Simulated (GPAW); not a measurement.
# PtSe2 (Sudovikovite) (P-3m1) in GPAW: further runs

The runs below take PtSe2 (Sudovikovite) through band structure, with PBE, BLYP.

All numbers are computed with GPAW 26.7.0; they aren't measurements. Logs are shortened: lines on timing, memory, paths and dates and some standing lists are left out, and cuts for length are marked. The log counts tension as positive stress, the text compression.

## 1. The structure

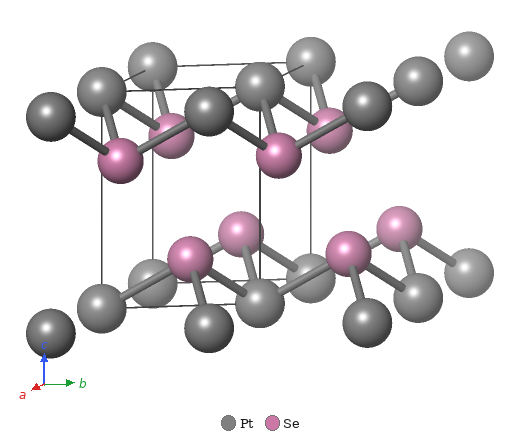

The structure, seen slightly off an axis (platinum grey, selenium pink).

## 2. Band structure, PBE, spin-orbit coupling, no magnetisation

run.py

```python
import numpy as np
from ase.dft.bandgap import bandgap
from ase.io import read, write
from ase.units import GPa
from gpaw import GPAW, PW
from gpaw.spinorbit import soc_eigenstates

atoms = read('PtSe2.cif')

calc = GPAW(mode=PW(600),
            xc='PBE',
            kpts={'size': (6, 6, 4), 'gamma': True},
            occupations={'name': 'fermi-dirac', 'width': 0.05},
            nbands=26,
            convergence={'density': 1e-05, 'energy': 1e-05},
            maxiter=150,
            txt='gpaw.txt')
atoms.calc = calc
energy = atoms.get_potential_energy()
forces = atoms.get_forces()
stress = atoms.get_stress()
calc.write('gs.gpw')
write('result.traj', atoms)
print(f'Energy: {energy:.6f} eV')
print('Forces (eV/A):')
print(forces.round(4))
print('Stress (GPa):', (stress / GPa).round(3))
print('Fermi level:', round(calc.get_fermi_level(), 4), 'eV')
print(f'Gap: {bandgap(calc)[0]:.4f} eV, direct: {bandgap(calc, direct=True)[0]:.4f} eV')

path = atoms.cell.bandpath('GMKGALHA,LM,KH', npoints=80, eps=1e-4)
bs_calc = calc.fixed_density(kpts=path, symmetry='off', nbands=41,
                             convergence={'bands': 'CBM+6.0', 'eigenstates': 1e-6}, txt='bands.txt')
bs = bs_calc.band_structure()
bs.write('bs.json')
print(f'Gap on the path: {bandgap(bs_calc)[0]:.4f} eV')

soc = soc_eigenstates(bs_calc, theta=54.7, phi=45)
np.savetxt('soc_bands.dat', soc.eigenvalues(), fmt='%.4f')
mesh = soc_eigenstates('gs.gpw', theta=54.7, phi=45)
np.savetxt('soc_mesh.dat', mesh.eigenvalues(), fmt='%.4f')
print('Fermi level with spin-orbit coupling:', round(mesh.fermi_level, 4), 'eV')
```

PtSe2.cif

```cif
data_PtSe2
_cell_length_a 3.72400000
_cell_length_b 3.72400000
_cell_length_c 5.06200000
_cell_angle_alpha 90.00000000
_cell_angle_beta 90.00000000
_cell_angle_gamma 120.00000000
_space_group_name_H-M_alt 'P1'
_space_group_name_Hall 'P 1'
_space_group_IT_number 1
loop_
_space_group_symop_operation_xyz
'x,y,z'
loop_
_atom_site_label
_atom_site_type_symbol
_atom_site_symmetry_multiplicity
_atom_site_Wyckoff_symbol
_atom_site_fract_x
_atom_site_fract_y
_atom_site_fract_z
_atom_site_occupancy
Pt1 Pt 1 a 0.0000000000 0.0000000000 0.0000000000 1
Se1 Se 1 a 0.6666666667 0.3333333333 0.7500000000 1
Se2 Se 1 a 0.3333333333 0.6666666667 0.2500000000 1
```

Potentials or basis: GPAW PAW data sets (gpaw-data 1.2.1), pw.

Command:

```
OMP_NUM_THREADS=1 python run.py
```

gpaw.txt:

```text
__  _  _
 | _ |_)|_||  |
 |__||  | ||/\| - 26.7.0

Input parameters:
  mode=PW(ecut=600.0),
  convergence={'density': 1e-05, 'energy': 1e-05},
  kpts=MonkhorstPack(size=(6, 6, 4), gamma=True),
  maxiter=150,
  nbands=26,
  occupations=Occupations(name='fermi-dirac', width=0.05),
  xc=XC(name='PBE')

Diagonalizing LCAO Hamiltonian
Converting LCAO to pw mode

            Se

        Se

       Pt

Atoms  # Å, Bohr magnetons
|   | symbol |         x |        y |        z |    initial magnetic moments |
|---|--------|-----------|----------|----------|-----------------------------|
| 0 |     Pt |  0.000000 | 0.000000 | 0.000000 | ( 0.0000,  0.0000,  0.0000) |
| 1 |     Se |  1.862000 | 1.075026 | 3.796500 | ( 0.0000,  0.0000,  0.0000) |
| 2 |     Se | -0.000000 | 2.150052 | 1.265500 | ( 0.0000,  0.0000,  0.0000) |

Unit cell  # Å
| periodic |         x |        y |        z |  lengths |     angles |
|----------|-----------|----------|----------|----------|------------|
|      yes |  3.724000 | 0.000000 | 0.000000 | 3.724000 |  90.000000 |
|      yes | -1.862000 | 3.225079 | 0.000000 | 3.724000 |  90.000000 |
|      yes |  0.000000 | 0.000000 | 5.062000 | 5.062000 | 120.000000 |

Number of symmetries: 12
Symmetry operations  # r_c * U_cc + t_c -> r_c
|    | kind |            matrix            |
|----|------|------------------------------|
|  0 |  σ   |  1, 1, 0,  0,-1, 0,  0, 0, 1 |
|  1 |  S6  |  1, 1, 0, -1, 0, 0,  0, 0,-1 |
|  2 |  E   |  1, 0, 0,  0, 1, 0,  0, 0, 1 |
|  3 |  C2  |  1, 0, 0, -1,-1, 0,  0, 0,-1 |
|  4 |  C2  |  0, 1, 0,  1, 0, 0,  0, 0,-1 |
|  5 |  C3  |  0, 1, 0, -1,-1, 0,  0, 0, 1 |
|  6 |  S6  |  0,-1, 0,  1, 1, 0,  0, 0,-1 |
|  7 |  σ   |  0,-1, 0, -1, 0, 0,  0, 0, 1 |
|  8 |  σ   | -1, 0, 0,  1, 1, 0,  0, 0, 1 |
|  9 |  i   | -1, 0, 0,  0,-1, 0,  0, 0,-1 |
| 10 |  C3  | -1,-1, 0,  1, 0, 0,  0, 0, 1 |
| 11 |  C2  | -1,-1, 0,  0, 1, 0,  0, 0,-1 |

BZ-sampling:
  Number of BZ points: 144
  Number of IBZ points: 24

  Monkhorst-Pack size: [6, 6, 4]
  Monkhorst-Pack shift: [0.08333333333333333, 0.08333333333333333, 0.125]

K-points  # in reciprocal-cell coordinates
|     |                                coordinates |     weight |
|-----|--------------------------------------------|------------|
|   0 | (  0.00000000,   0.00000000,   0.00000000) | 0.00694444 |
|   1 | (  0.00000000,   0.00000000,   0.25000000) | 0.01388889 |
|   2 | (  0.00000000,   0.00000000,   0.50000000) | 0.00694444 |
|   3 | (  0.16666667,   0.00000000,  -0.25000000) | 0.04166667 |
|   4 | (  0.16666667,   0.00000000,   0.00000000) | 0.04166667 |
|   5 | (  0.16666667,   0.00000000,   0.25000000) | 0.04166667 |
|   6 | (  0.16666667,   0.00000000,   0.50000000) | 0.04166667 |
|   7 | (  0.33333333,  -0.16666667,   0.00000000) | 0.04166667 |
|   8 | (  0.33333333,  -0.16666667,   0.25000000) | 0.08333333 |
|   9 | (  0.33333333,  -0.16666667,   0.50000000) | 0.04166667 |
| ... |                                            |            |
|  23 | (  0.50000000,   0.50000000,   0.50000000) | 0.02083333 |

Plane wave coefficients: 2051
Cutoff: 600.0 eV

Spin-components: 1 (collinear spins)
Bands:           26
Projectors:      16
Spin-degeneracy: 2
Datatype:        complex128

Parallelization:
  kpt:    1
  domain: 1
  band:   1

Density:
  Valence electrons: 28.0
  Components: 1
  Grid points: [24 24 30]
  Charge: 0.0  # |e|

Potential:
  Grid points: [24 24 30]

species:
  Pt:
    name:    Platinum
    Z:       78.0
    valence: 16
    core:    62
    charge:  0.0  # [|e|]
    compensation charges:
      type: gauss
      rc: 0.41  # [Å]
      lmax: 2
    cutoffs:
      filter: 2.26  # [Å]
      core: 2.26  # [Å]
    projectors
    | kind |    occ | energy [eV] | rcut [Å] |
    |------|--------|-------------|----------|
    |   6s |  1.000 |      -5.628 |    1.307 |
    |   5p |  6.000 |     -56.051 |    1.371 |
    |   6p |  0.000 |      -0.845 |    1.371 |
    |   5d |  9.000 |      -6.153 |    1.307 |
    |    s |        |      21.583 |    1.307 |
    |    d |        |      21.058 |    1.307 |

    Using partial waves for Pt as LCAO basis

  Se:
    name:    Selenium
    Z:       34.0
    valence: 6
    core:    28
    charge:  0.0  # [|e|]
    compensation charges:
      type: gauss
      rc: 0.27  # [Å]
      lmax: 2
    cutoffs:
      filter: 1.77  # [Å]
      core: 2.67  # [Å]
    projectors
    | kind |    occ | energy [eV] | rcut [Å] |
    |------|--------|-------------|----------|
    |   4s |  2.000 |     -17.277 |    0.847 |
    |   4p |  4.000 |      -6.512 |    1.005 |
    |    s |        |       9.935 |    0.847 |
    |    p |        |      20.699 |    1.005 |
    |    d |        |       0.000 |    0.847 |

    Using partial waves for Se as LCAO basis

Reference energy: -632582.427029  # eV

eigensolver:
  PPCG
  Converge bands: occupied
  niter=2

density mixing:
  MSR1-Mixer
  Pratt-step length: 0.05
  Maximum mixing coefficient: 0.75
  Old densities: 10
  SVD Regularization: 0.005
  Good broyden scale: 1.0
  Trust region scale: 1.0
  Backstep threshold: 4.0
  History deletion threshold: 6.0
  Fourier metric: weight=20.0, sigma=0.015

occupation numbers:
  Fermi-Dirac:
    width: 0.0500  # eV

poisson solver:
  ecut: 4800.0  # eV

xc functional:
  name: PBE with 2 nearest neighbor stencil

convergence criteria:
- Maximum integral of absolute [dens]ity change: 1e-05 electrons / valence electron
- Maximum [total energy] change in last 3 cyles: 1e-05 eV / valence electron
- Maximum integral of absolute [eigenst]ate change: 4e-08 eV^2 / valence electron
maximum number of iterations: 150

SCF iterations
|iter     | |      energy | eigst |  dens |
|---------|-|-------------|-------|-------|
|iter:   1| |  -15.363600 | +0.15 |       |
|iter:   2| |  -15.025213 | -2.10 | -1.13 |
|iter:   3| |  -14.504386 | -1.90 | -1.19 |
|iter:   4| |  -14.482900 | -3.28 | -1.59 |
|iter:   5| |  -14.469925 | -3.33 | -1.84 |
|iter:   6| |  -14.469951 | -4.52 | -2.64 |
|iter:   7| |  -14.470022c| -5.04 | -3.16 |
|iter:   8| |  -14.470028c| -6.62 | -3.92 |
|iter:   9| |  -14.470029c| -7.70c| -4.52 |
|iter:  10| |  -14.470029c| -7.62c| -4.98 |
|iter:  11| |  -14.470029c| -8.49c| -6.01c|

Converged in 11 steps
Energy contributions relative to reference atoms: (reference = -632582.427029)

Energy contributions:
  Kinetic:          12.006885
  Coulomb:         -12.805217
  Zero:             -0.513783
  External:          0.000000
  Xc:              -13.154179
  Entropy:          -0.007471
  Spinorbit:         0.000000
  ----------------------------
  Free energy:     -14.473765
  Extrapolated:    -14.470029

dipole moment: (-6.413543, -11.108582, -17.435744)  # |e|*Ang

Fermi level: 8.366
Eigenvalues  # (at kpt = [0.000, 0.000, 0.000])
| band index |      eig [eV] | occ [0-2] |
|------------|---------------|-----------|
|          0 |       -45.526 |     2.000 |
|        ... |               |           |
|          5 |         1.186 |     2.000 |
|          6 |         1.901 |     2.000 |
|          7 |         1.901 |     2.000 |
|          8 |         4.336 |     2.000 |
|          9 |         4.336 |     2.000 |
|         10 |         5.791 |     2.000 |
[... 8 lines left out ...]
|         19 |        15.695 |     0.000 |
|         20 |        20.227 |     0.000 |
|        ... |               |           |
|         25 |        21.025 |     0.000 |

No gap
No difference between direct/indirect transitions

Forces  # eV/Ang
|        x |        y |        z |
|----------|----------|----------|
| -0.00000 |  0.00000 |  0.00000 |  # Pt   0
| -0.00000 | -0.00000 | -0.61188 |  # Se   1
|  0.00000 | -0.00000 |  0.61188 |  # Se   2

Stress tensor  # eV/Ang^3
|         x |         y |         z |
|-----------|-----------|-----------|
| -0.050233 |  0.000000 |  0.000000 |
|  0.000000 | -0.050233 |  0.000000 |
|  0.000000 |  0.000000 | -0.038071 |

# Writing to gs.gpw (mode='')
```

Run time: 91 s. Hardware: 1 thread of Arm Neoverse V1, shared host; peak memory 0.38 GiB.

Results:

```yaml
Free_energy: -14.4738 eV
Pressure: 7.4 GPa
Largest_force: 0.612 eV/Å
Band_gap_along_the_path: none (metal or under the smearing width)
```

Forces on the atoms (eV/Å):
```
Pt   0.000  0.000  0.000
Se   0.000  0.000 -0.612
Se   0.000  0.000  0.612
```

Levels at the corners of the path, in eV from the Fermi level:
```csv
point,band 26,band 27,band 28,band 29,band 30,band 31
Γ,-0.84,0.38,0.38,1.35,1.35,1.47
M,-3.28,-2.76,-2.76,0.65,0.65,2.29
K,-1.96,-1.75,-1.75,-0.06,-0.06,0.10
Γ,-0.84,0.38,0.38,1.35,1.35,1.47
A,-1.69,-1.31,-1.31,2.21,2.21,2.29
L,-2.91,-1.36,-1.36,0.95,0.95,1.50
H,-2.57,-2.34,-2.34,1.91,1.91,2.00
A,-1.69,-1.31,-1.31,2.21,2.21,2.29
L,-2.91,-1.36,-1.36,0.95,0.95,1.50
M,-3.28,-2.76,-2.76,0.65,0.65,2.29
K,-1.96,-1.75,-1.75,-0.06,-0.06,0.10
H,-2.57,-2.34,-2.34,1.91,1.91,2.00
```

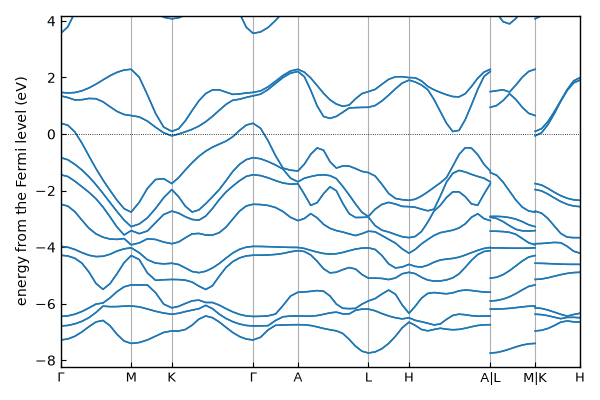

Bands along the path. Deeper bands lie below the picture.

Caveat: spin-orbit coupling was added after a scalar SCF, so levels and gaps hold it while energy, forces, pressure and moments don't; this program's spin-orbit splittings come out too wide for heavy elements.

(Continued in part 2 of 2.)
